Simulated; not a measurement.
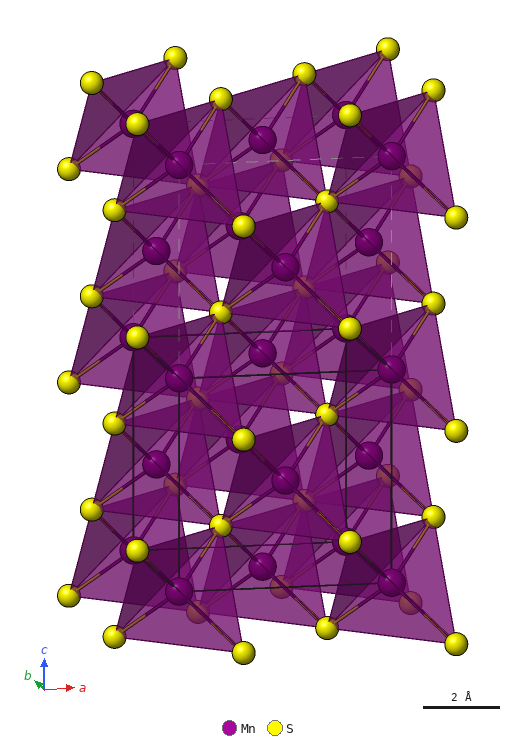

Polyhedral representation of a periodic structure, projected slightly off an axis. The drawing covers 1×1×2 cells, and the solid lines enclose one conventional unit cell. Some neighbours outside the box are added.

State composition, symmetry and coordination.

The compound is MnS. The lattice is face-centred cubic and the space group F-43m (No. 216). Prototype: zinc blende (sphalerite type). The cell comprises 4 formula units: 4 Mn, 4 S. The polyhedra are MnS4 tetrahedra; they share corners. Mn is coordinated by four S in a tetrahedral arrangement at about 2.5 Å. Each S is bonded to four Mn in a tetrahedral arrangement at about 2.5 Å. The bonds build a three-dimensional framework.

It goes back to a structure as deposited in the Crystallography Open Database. The cell was then strained or its atoms displaced on purpose. It went into a calculation with the program.

Time and hardware: the PBE single point with spin-orbit coupling behind this (2 atoms in its input) took 16 s of wall time on 4 threads of Arm Neoverse V2, with a peak memory of 0.78 GiB. The host was shared, and the program was a development build.
